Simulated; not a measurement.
A series of calculations on RbCdF3

### Relaxation

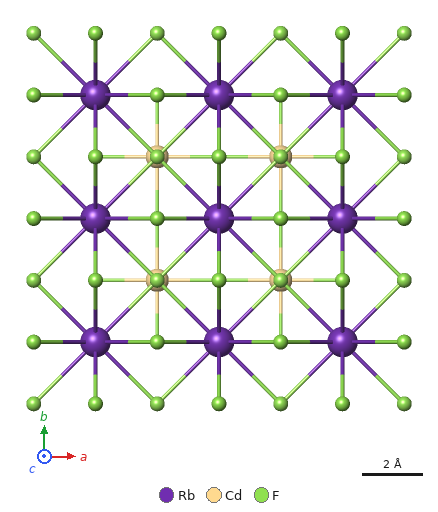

Starting structure of crystalline RbCdF3 (set up in Pm-3m). Style: ball-and-stick. Shown: the cell of the calculation, repeated 2 × 2 × 1 with one cell outlined, along the c axis.

Case: relaxed at 25 GPa.

The calculation used DFT PBE, scalar-relativistic, plane waves, PAW.

The input:
```yaml
crystal:
  lattice:
    - [4.1588658478, 0.0, 0.0]
    - [0.0, 4.1588658478, 0.0]
    - [0.0, 0.0, 4.1588658478]
  atoms:
    - { symbol: Rb, position: [0.0, 0.0, 0.0] }
    - { symbol: Cd, position: [0.5, 0.5, 0.5] }
    - { symbol: F, position: [0.0, 0.5, 0.5] }
    - { symbol: F, position: [0.5, 0.0, 0.5] }
    - { symbol: F, position: [0.5, 0.5, 0.0] }
basis:
  ecutwfc: 420
kpoints:
  mp_grid: { grid: [6, 6, 6] }
hamiltonian:
  xc: pbe
scf:
  occupations: { method: gaussian, width: 0.02 }
output:
  forces: true
  stress: true
  eigenvalues: true
relax:
  adjacent_minimum: "off"
  f_tol: 0.008
  max_steps: 50
  cell: { stress_tol: 0.08, p_target: 25.0 }
```

Launched with:
```bash
dft run input.yaml --threads 1 --pin off --max-ram 2560MiB --backend cpu --events-out ev --progress --plain --runs-dir out
```

Where does the relaxation end?

The atoms keep their places relative to the cell (all moves are under 0.005 Å). The drawn cell changes as follows: a = b = c 4.159 → 4.133 Å (−0.6 %); the volume changes by −1.8 %. Among the contacts that change: Rb1–Cd2 3.602 → 3.580 Å, Rb1–F3 2.941 → 2.923 Å, Cd2–F3 2.079 → 2.067 Å. The space group stays Pm-3m (No. 221). Over 3 accepted moves (5 points after the start) the energy rises by 38.5 meV per atom. With the target pressure of 25 GPa, the enthalpy E + pV changes by −2.4 meV per atom. All forces vanish by symmetry, so only the cell relaxes. The pressure goes from 22.14 to 24.99 GPa. The SCF was repeated twice at an unchanged geometry on a basis and grid sized afresh for the cell, which shifted the energy by 0.6 meV per atom at most.

### Relaxation

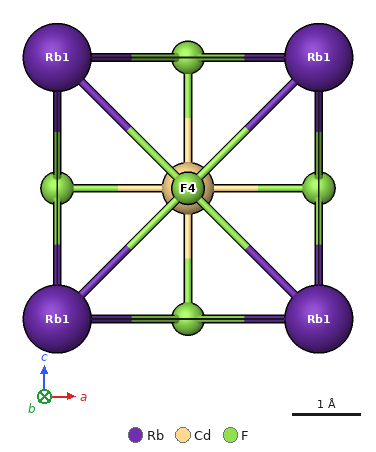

This is the input geometry for a relaxation of solid RbCdF3 (set up in Pm-3m). A ball-and-stick model of the cell of the calculation, seen along the b axis.

Case: relaxed at 90 GPa.

Method: DFT PBE, scalar-relativistic, plane waves, PAW.

The input:
```yaml
crystal:
  lattice:
    - [3.8644918502, 0.0, 0.0]
    - [0.0, 3.8644918502, 0.0]
    - [0.0, 0.0, 3.8644918502]
  atoms:
    - { symbol: Rb, position: [0.0, 0.0, 0.0] }
    - { symbol: Cd, position: [0.5, 0.5, 0.5] }
    - { symbol: F, position: [0.0, 0.5, 0.5] }
    - { symbol: F, position: [0.5, 0.0, 0.5] }
    - { symbol: F, position: [0.5, 0.5, 0.0] }
basis:
  ecutwfc: 420
kpoints:
  mp_grid: { grid: [6, 6, 6] }
hamiltonian:
  xc: pbe
scf:
  occupations: { method: gaussian, width: 0.02 }
output:
  forces: true
  stress: true
  eigenvalues: true
relax:
  adjacent_minimum: "off"
  f_tol: 0.008
  max_steps: 50
  cell: { stress_tol: 0.08, p_target: 90.0 }
```

Run as
```bash
dft run input.yaml --threads 1 --pin off --max-ram 2560MiB --backend cpu --events-out ev --progress --plain --runs-dir out
```

**Where does the relaxation end?**

The atoms keep their places relative to the cell (all moves are under 0.005 Å). Cell: a = b = c 3.864 → 3.808 Å (−1.5 %). Volume −4.3 %. Among the contacts that change: Rb1–Cd2 3.347 → 3.298 Å, Rb1–F3 2.733 → 2.693 Å, Cd2–F3 1.932 → 1.904 Å. The space group stays Pm-3m (No. 221). After 4 accepted moves (6 points after the start) the energy has risen by 1.262 eV per cell of the calculation. With the target pressure of 90 GPa, the enthalpy E + pV changes by −0.129 eV per cell of the calculation. All forces vanish by symmetry, so only the cell relaxes. Pressure: 73.77 GPa at the start and 90.00 GPa at the end. The SCF was repeated twice at an unchanged geometry on a basis and grid sized afresh for the cell, which shifted the energy by 7.2 meV per cell of the calculation at most.

History of the run:

```tsv
step	E − E(0), meV/atom	pressure, GPa	volume, Å³/atom	note
0	0.00	73.77	11.543	
1	446.80	103.05	10.720	
2	237.38	89.38	11.072	
3	246.80	89.99	11.055	
4	248.25	89.73	11.055	same geometry, new basis
5	252.39	90.00	11.047	
6	252.45	90.00	11.047	same geometry, new basis
```

After the run, drawn alike:

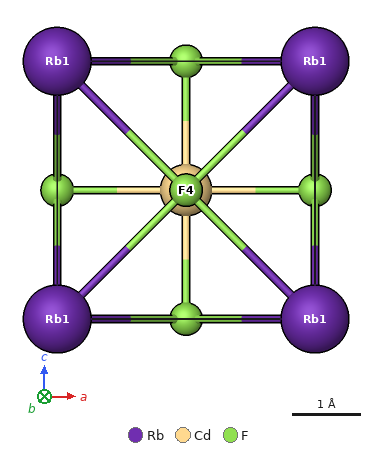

### A change

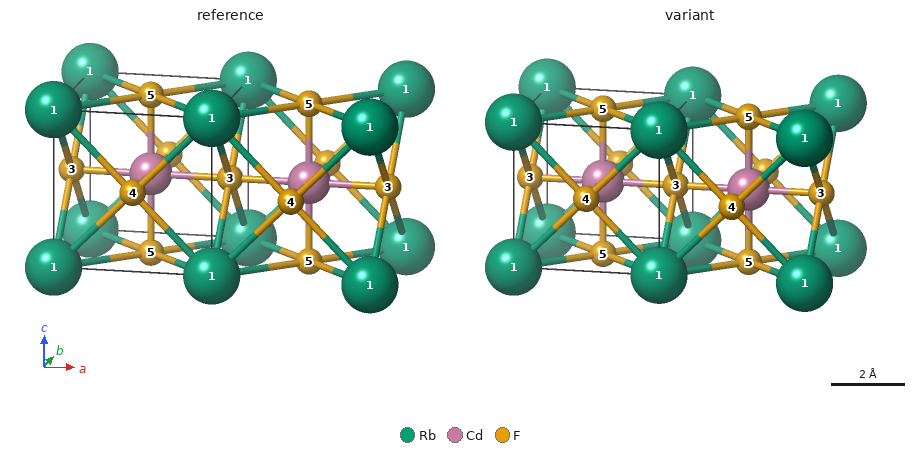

Left: a crystal of RbCdF₃ (set up in Pm-3m). Right: the same structure after one change, at the same scale. Style: ball-and-stick. Shown: the cell of the calculation, repeated 2 × 1 × 1 with one cell outlined, slightly off an axis.

All numbers below come from DFT PBE, scalar-relativistic, plane waves, PAW. Settings: plane-wave cutoff 420 eV; k-point mesh 6 × 6 × 6; occupations gaussian; smearing width 0.02 eV; no spin polarisation.

The crystal is put under a hydrostatic pressure of 25 GPa. Cell and atoms are relaxed at that pressure.

> And its effect?

The drawn cell changes as follows: a = b = c 4.493 → 4.133 Å (−8.0 %); the volume changes by −22.1 %. No atom moves by more than 0.005 Å relative to the cell. Some distances before and after: F–Rb 3.177 → 2.923 Å, Cd–F 2.246 → 2.067 Å. The space group stays Pm-3m (No. 221). The energy rises by 246 meV per atom. Pressure: 0.0 GPa before, 25.0 GPa after.

### A change

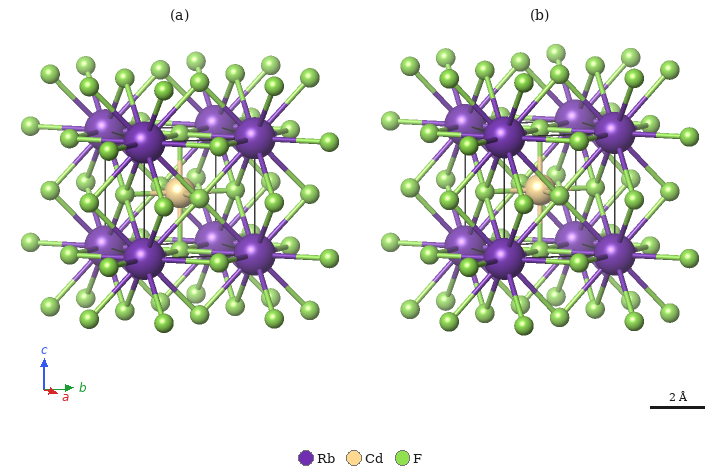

Left: crystalline RbCdF$_{3}$ (set up in Pm-3m). Right: the same structure after one change, at the same scale. The picture is a ball-and-stick view of the cell of the calculation, seen slightly off an axis.

These are results of an electronic-structure code, DFT r2SCAN, scalar-relativistic, plane waves, PAW, not measurements. Set-up: plane-wave cutoff 500 eV; k-point mesh 6 × 6 × 6; occupations gaussian; smearing width 0.02 eV; no spin polarisation.

Question: What was changed?

Answer: Strain along c alone, +4.5 %, is applied. Symmetry leaves the atoms no freedom, so this is a single point.

Question: How do the computed properties respond?

Answer: Near-neighbour distances before and after: Cd–F 2.208 → 2.208 to 2.307 Å, F–Rb 3.123 → 3.123 to 3.194 Å. The space group (tolerance 0.01 Å) goes from Pm-3m (No. 221) to P4/mmm (No. 123). It costs 11.6 meV per atom. Pressure: 0.0 GPa before, −2.4 GPa after. The principal stresses (compression positive) are −4.4 GPa along c and −1.5 GPa across it. All forces vanish by symmetry.

### Series

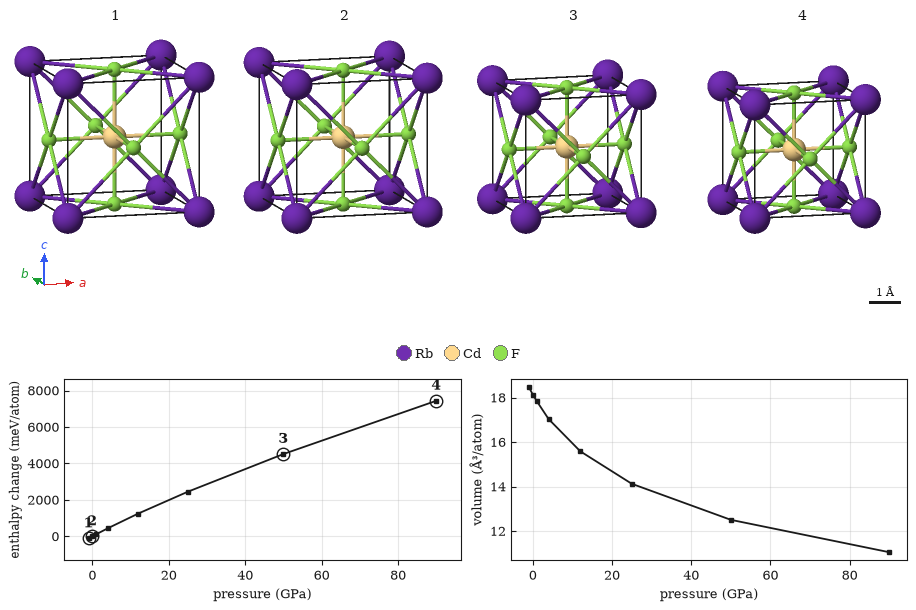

Members of a series of calculations on solid RbCdF₃ (set up in Pm-3m), marked on the first curve. Style: ball-and-stick. Shown: the cell of the calculation, slightly off an axis.

Level of theory: DFT PBE, scalar-relativistic, plane waves, PAW. Set-up: plane-wave cutoff 420 eV; k-point mesh 6 × 6 × 6; occupations gaussian; smearing width 0.02 eV; no spin polarisation.

Describe the series.

The structure is relaxed at several pressures. 1 (pressure −1.0 GPa): enthalpy change −114 meV/atom, volume 18.48 Å³ per atom. 2 (pressure 0.0 GPa): enthalpy change 0.0 meV/atom, volume 18.14 Å³ per atom. 3 (pressure 50.0 GPa): enthalpy change 4515 meV/atom, volume 12.50 Å³ per atom. 4 (pressure 90.0 GPa): enthalpy change 7438 meV/atom, volume 11.05 Å³ per atom. The rest compares 1 with 4. The volume changes by −40.2 %, with a = b = c 4.521 → 3.808 Å (−15.8 %). Near-neighbour distances before and after: F–Rb 3.197 → 2.693 Å, Cd–F 2.260 → 1.904 Å.

Cost: 10 of the runs behind this (inputs of 5 atoms) took 8.2 to 23 s of wall time each (median 15 s), on one thread of various AMD EPYC and Arm Neoverse processors. Of these: r2SCAN single point (2 runs), 8.2 to 15 s each; PBE cell relaxation, 19 s. Each time covers all that its run computed. The hosts were shared with other jobs. The program was a development build.
